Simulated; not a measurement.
Input file:

```
crystal:
  lattice:
    - [4.93996477, 0.0, 0.0]
    - [0.0, 4.93996477, 0.0]
    - [0.0, 0.0, 4.93996477]
  atoms:
    - { symbol: Ge, position: [0.0, 0.0, 0.0] }
    - { symbol: Ge, position: [0.5, 0.5, 0.5] }
    - { symbol: Mo, position: [0.25, 0.0, 0.5] }
    - { symbol: Mo, position: [0.75, 0.0, 0.5] }
    - { symbol: Mo, position: [0.0, 0.5, 0.25] }
    - { symbol: Mo, position: [0.0, 0.5, 0.75] }
    - { symbol: Mo, position: [0.5, 0.75, 0.0] }
    - { symbol: Mo, position: [0.5, 0.25, 0.0] }
basis:
  ecutwfc: 420
kpoints:
  mp_grid: { grid: [8, 8, 8] }
hamiltonian:
  xc: pbe
scf:
  occupations: { method: gaussian, width: 0.1 }
output:
  forces: true
  stress: true
  eigenvalues: true
  write_density: true
  write_potential: true
  elf: true
  volumetric_format: npy
relax:
  adjacent_minimum: "off"
  f_tol: 0.01
  max_steps: 80
  cell: { stress_tol: 0.05 }
```

Run with:

```sh
dft run input.yaml --threads 1 --pin off --max-ram 2560MiB --backend cpu --events-out ev --progress --plain --runs-dir out
```

Below, planes, directions and counts refer to the conventional cell (a = 4.96 Å, b = 4.96 Å, c = 4.96 Å, α = 90.00°, β = 90.00°, γ = 90.00°).

The fields are those of the run's last geometry, not of the input's.

Space group Pm-3n; a structure taken from a database or generated by program, which may or may not match a known phase; computed without spin polarisation.

These are results of DFT PBE, scalar-relativistic, plane waves, PAW, not measurements.

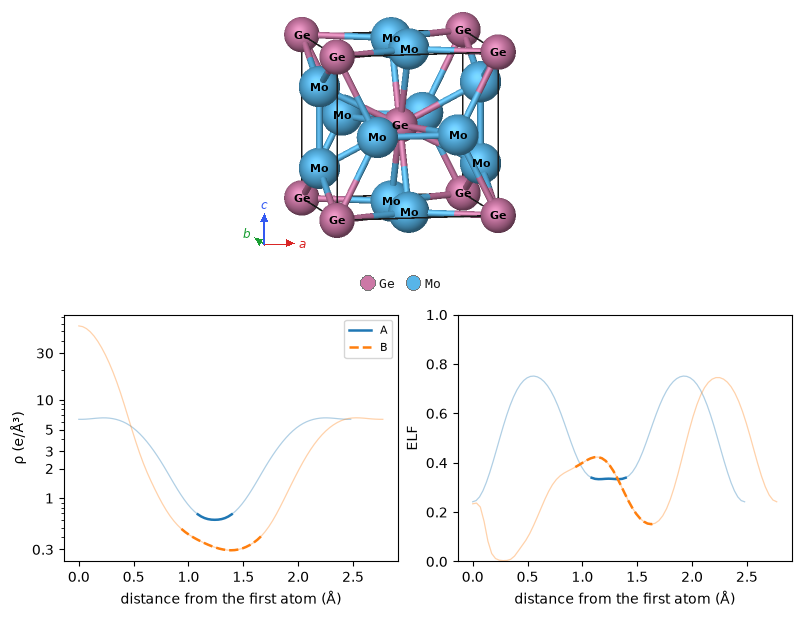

GeMo₃. Valence electron density and ELF along straight lines between neighbouring atoms. Thin, pale parts lie inside the atomic spheres. The structure is drawn too.

The density is the valence pseudo-density of a PAW calculation; it isn't the true density close to the nuclei.

### Which curve belongs to which contact (Ge–Mo and Mo–Mo)? The first atom named is at distance zero.

Curve A: Mo–Mo (2.48 Å): the density is about 0.6 e/Å³ at the midpoint; the ELF is about 0.35 at the midpoint. Curve B: Ge–Mo (2.77 Å): the density is about 0.29 e/Å³ at the midpoint; the ELF is about 0.30 at the midpoint: no shared electron pair shows on this line.

A run of the PBE cell relaxation behind this (8 atoms in its input) took 1.9 min of wall time on one thread of Intel Xeon Platinum 8259CL (Skylake/Cascade Lake), with a peak memory of 0.61 GiB. The host was shared, so the time is rough. The program was a development build.
